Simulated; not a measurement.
# Ru: geometry relaxation (part 2 of 2)

Ru (P6/mmm, 6 atoms in the cell); DFT PBE, scalar-relativistic, plane waves, PAW, no spin polarisation; cutoff 420 eV, 12×12×6 k-mesh, Gaussian smearing of 0.1 eV. The structure derives from a Materials Project entry. It belongs to a series of runs on one base structure; here: 6 of 6 Ti sites taken by Ru, cell and atoms relaxed.

Geometry of the input (Å; fractional positions):
```
2.1336  -3.6955  0.0000
-4.2672  0.0000  0.0000
0.0000  0.0000  -5.3677
Ru 1.0000  0.0000  0.5000
Ru 1.0000  0.0000  0.0000
Ru 0.3333  0.6667  0.2500
Ru 0.3333  0.6667  0.7500
Ru 0.6667  0.3333  0.2500
Ru 0.6667  0.3333  0.7500
```

**Output, continued**
```
--- Per-component energies (eV) ---
  E_band       = -409.045901
  E_kinetic    = 3082.709392
  E_local      = -7841.157664  (includes V_loc(G=0)·N_el)
  E_nonlocal   = 2060.506875
  E_hartree    = 2526.395193
  E_xc         = -1141.511430
  E_vxc        = -1432.929052  (∫ρ·V_xc dr)
  E_paw        = -20765.066960  (= ΣΔE_a)
  E_vpaw       = -1330.964878  (= ΣTr[D̂ρ^β])
  E_aug_tail   = -0.000956  (compensation charges beyond the density's cutoff)
  E_ewald      = -13192.439173
  E_smearing   = -0.037805  (= −TS)
  E_closure    = 0.000000  (closes the sum)
  Σ components = -35270.602529   (vs F -35270.602529, Δ=0.00e0)
--- Forces (eV/Å), atoms counted from 1 ---
  atom   1  Ru    -0.00000000    -0.00000000    -0.00000000
  atom   2  Ru     0.00000000     0.00000000     0.00000000
  atom   3  Ru     0.00000000     0.00000000    -0.00000000
  atom   4  Ru    -0.00000000     0.00000000    -0.00000000
  atom   5  Ru    -0.00000000    -0.00000000     0.00000000
  atom   6  Ru     0.00000000    -0.00000000     0.00000000
  max |Σ_I F_I| component: 3.01e-17 eV/Å
--- Stress (GPa, compression-positive) ---
       -0.010054       0.000000       0.000000
        0.000000      -0.010054      -0.000000
        0.000000       0.000000      -0.006693
  P = ⅓ Tr σ = -0.0089 GPa (-0.089 kbar)
--- Band table (eV; the first three rows and the last of 76) ---
  k-point 0: bands = ["-50.6139", "-50.5312", "-50.3680", "-50.3521", "-50.3323", "-50.2959", "-20.9178", "-20.9178", "-20.8492", "-20.8492", "-20.7771", "-20.6177", "-20.5442", "-20.5291", "-20.5291", "-20.3194", "-20.3194", "-20.2685", "-20.0699", "-20.0699", "-20.0246", "-19.9993", "-19.9648", "-19.9648", "14.7039", "16.7070", "16.7070", "16.7320", "17.3684", "17.3684", "17.9692", "19.2518", "19.2518", "19.2956", "19.2956", "19.3524", "19.4647", "19.8799", "20.5045", "20.5045", "20.5420", "20.5420", "20.7042", "20.7042", "21.2145", "21.2145", "21.3235", "21.3235", "23.2701", "23.2701", "23.9327", "23.9327", "24.2477", "24.2477", "24.9923", "26.0029", "26.6673", "31.8498"]
  k-point 1: bands = ["-50.6085", "-50.5370", "-50.3654", "-50.3484", "-50.3345", "-50.2997", "-20.9132", "-20.9132", "-20.8538", "-20.8538", "-20.7450", "-20.5764", "-20.5180", "-20.5180", "-20.5102", "-20.3393", "-20.3393", "-20.3041", "-20.0603", "-20.0571", "-20.0571", "-20.0413", "-19.9689", "-19.9689", "14.8935", "16.8330", "16.8330", "16.9242", "17.4711", "17.4711", "17.6850", "19.0069", "19.0069", "19.1195", "19.1195", "19.3369", "19.6255", "20.0718", "20.3945", "20.3945", "20.4832", "20.4832", "20.7805", "20.7805", "21.3517", "21.3517", "21.5531", "21.5531", "23.1835", "23.1835", "23.9087", "23.9087", "24.1554", "24.1554", "24.4074", "24.5419", "28.1624", "31.9998"]
  k-point 2: bands = ["-50.5938", "-50.5525", "-50.3586", "-50.3407", "-50.3381", "-50.3100", "-20.9007", "-20.9007", "-20.8664", "-20.8664", "-20.6554", "-20.4864", "-20.4864", "-20.4640", "-20.4169", "-20.4005", "-20.3859", "-20.3859", "-20.1572", "-20.1555", "-20.0297", "-20.0297", "-19.9814", "-19.9814", "15.4227", "17.0019", "17.1969", "17.1969", "17.4540", "17.7640", "17.7640", "18.4147", "18.4147", "18.6958", "18.6958", "18.8885", "20.3260", "20.3260", "20.4156", "20.4275", "20.4275", "20.6528", "20.9794", "20.9794", "21.3475", "21.3475", "22.0816", "22.0816", "22.9367", "22.9367", "22.9507", "23.0799", "23.8620", "23.8620", "23.9730", "23.9730", "29.9075", "32.3257"]
  k-point 75: bands = ["-50.4437", "-50.4437", "-50.4437", "-50.4437", "-50.3616", "-50.3616", "-21.0259", "-21.0259", "-20.6236", "-20.6236", "-20.6236", "-20.6236", "-20.4172", "-20.4172", "-20.4172", "-20.4172", "-20.3004", "-20.3004", "-20.1905", "-20.1905", "-20.1905", "-20.1905", "-19.9858", "-19.9858", "17.0082", "17.0082", "17.8579", "17.8579", "18.0984", "18.0984", "18.0984", "18.0984", "19.1632", "19.1632", "19.1632", "19.1632", "19.5517", "19.5517", "19.5517", "19.5517", "20.4168", "20.4168", "20.4168", "20.4168", "20.8754", "20.8754", "22.6116", "22.6116", "23.1024", "23.1024", "23.1024", "23.1024", "23.9533", "23.9533", "24.3032", "24.3032", "25.7905", "25.7905"]
--- Relaxed structure (3 steps of the walk, 3 accepted, 1 SCFs on fresh bases) ---
  F+E_penalty+E_count = -35270.60252853 eV   max|allowed force component| = 8.635e-17 eV/Å   (the final SCF, on the basis selected at the relaxed cell)
  cell:  # Å, volume = 84.6364 Å³
    - [2.1342321635311103, -3.6965985423257797, -3.1195790907147097e-34]
    - [-4.268464327012206, -2.8876283454603683e-11, 6.239158181356313e-34]
    - [7.848290470044665e-34, 7.848290470044665e-35, -5.363932374665607]
  atoms:
    - { symbol: Ru, position: [0.9999999999999999, 9.72411984216572e-35, 0.5] }
    - { symbol: Ru, position: [0.9999999999999999, 1.1074556693502505e-68, -1.2146858876969355e-36] }
    - { symbol: Ru, position: [0.3333333333333333, 0.6666666666666667, 0.25] }
    - { symbol: Ru, position: [0.3333333333333333, 0.6666666666666667, 0.7500000000000001] }
    - { symbol: Ru, position: [0.6666666666666666, 0.3333333333333333, 0.25] }
    - { symbol: Ru, position: [0.6666666666666666, 0.3333333333333333, 0.7500000000000001] }
```

**Trajectory as extended XYZ (Å, eV, eV/Å), 4 frames, from step=1 to step=4**
```
6
Lattice="2.1336 -3.6955 0.0000 -4.2672 0.0000 0.0000 0.0000 0.0000 -5.3677" Properties=species:S:1:pos:R:3:forces:R:3 step=1 energy=-35270.60246 pressure_GPa=-0.01
Ru    2.1336   -3.6955   -2.6839    0.0000   0.0000   0.0000
Ru    2.1336   -3.6955    0.0000    0.0000   0.0000   0.0000
Ru   -2.1336   -1.2318   -1.3419    0.0000   0.0000   0.0000
Ru   -2.1336   -1.2318   -4.0258    0.0000   0.0000   0.0000
Ru    0.0000   -2.4636   -1.3419    0.0000   0.0000   0.0000
Ru    0.0000   -2.4636   -4.0258    0.0000   0.0000   0.0000
6
Lattice="2.1344 -3.6969 0.0000 -4.2689 0.0000 0.0000 0.0000 0.0000 -5.3614" Properties=species:S:1:pos:R:3:forces:R:3 step=2 energy=-35270.60251 pressure_GPa=0.06
Ru    2.1344   -3.6969   -2.6807    0.0000   0.0000   0.0000
Ru    2.1344   -3.6969    0.0000    0.0000   0.0000   0.0000
Ru   -2.1344   -1.2323   -1.3404    0.0000   0.0000   0.0000
Ru   -2.1344   -1.2323   -4.0211    0.0000   0.0000   0.0000
Ru    0.0000   -2.4646   -1.3404    0.0000   0.0000   0.0000
Ru    0.0000   -2.4646   -4.0211    0.0000   0.0000   0.0000
6
Lattice="2.1342 -3.6966 0.0000 -4.2685 0.0000 0.0000 0.0000 0.0000 -5.3639" Properties=species:S:1:pos:R:3:forces:R:3 step=3 energy=-35270.60253 pressure_GPa=-0.01
Ru    2.1342   -3.6966   -2.6820    0.0000   0.0000   0.0000
Ru    2.1342   -3.6966    0.0000    0.0000   0.0000   0.0000
Ru   -2.1342   -1.2322   -1.3410    0.0000   0.0000   0.0000
Ru   -2.1342   -1.2322   -4.0229    0.0000   0.0000   0.0000
Ru    0.0000   -2.4644   -1.3410    0.0000   0.0000   0.0000
Ru    0.0000   -2.4644   -4.0229    0.0000   0.0000   0.0000
6
Lattice="2.1342 -3.6966 0.0000 -4.2685 0.0000 0.0000 0.0000 0.0000 -5.3639" Properties=species:S:1:pos:R:3:forces:R:3 step=4 energy=-35270.60253 pressure_GPa=-0.01
Ru    2.1342   -3.6966   -2.6820    0.0000   0.0000   0.0000
Ru    2.1342   -3.6966    0.0000    0.0000   0.0000   0.0000
Ru   -2.1342   -1.2322   -1.3410    0.0000   0.0000   0.0000
Ru   -2.1342   -1.2322   -4.0229    0.0000   0.0000   0.0000
Ru    0.0000   -2.4644   -1.3410    0.0000   0.0000   0.0000
Ru    0.0000   -2.4644   -4.0229    0.0000   0.0000   0.0000
```

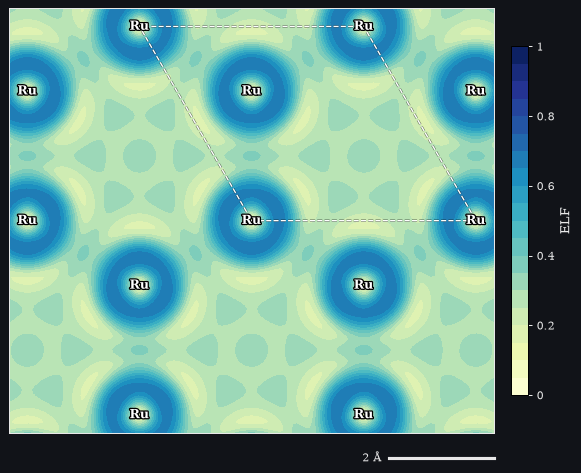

*Electron localisation function on the (001) plane of the calculation cell.*

Atoms in the plane: Ru. Ru–Ru (2.46 Å): the ELF is about 0.35 at the midpoint, which marks metallic bonding. The strong features right at Ru lie inside the PAW spheres (semicore, d or f shells) and say nothing about bonding. The plotted fields are those of the smooth pseudo-waves, so they aren't physical inside the PAW spheres.

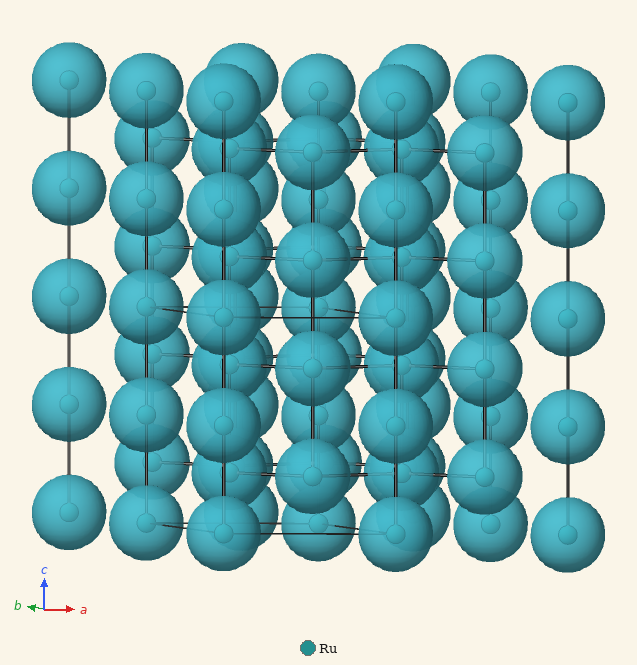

*Isosurface of the valence pseudo-density at 1 e/Å³ (cyan), seen at an oblique angle. Sticks mark near contacts. The outline is the calculation cell.*

At this value the density breaks into separate islands; it holds about 75 % of the electrons treated as valence (semicore included). It is pinched off along the Ru–Ru (2.46 Å) and Ru–Ru (2.68 Å) contacts. On the grid the lowest density along these lines, outside the cores, is 0.61 e/Å³ (Ru–Ru, 2.46 Å) and 0.39 e/Å³ (Ru–Ru, 2.68 Å).

**Results in brief**

| quantity | value |
| --- | --- |
| outcome | converged |
| space group (tolerance 0.01 Å) | P6/mmm (191) |
| electrons treated | 96 |
| free energy | −35270.6025 eV |
| Fermi energy | 22.638 eV |
| gap on the k-point mesh | none (metallic) |
| pressure | −0.01 GPa |
| final volume | 84.64 Å³ |
| largest force (length of the vector) at the end | under 0.001 eV/Å |
| final cell | a = 4.268 Å, b = 4.268 Å, c = 5.364 Å, α = 90.00°, β = 90.00°, γ = 120.00° |
| hardware | 1 thread of Arm Neoverse V2, 240 GiB of memory available, shared host |
| wall time | 87 s |
| peak memory | 0.59 GiB |
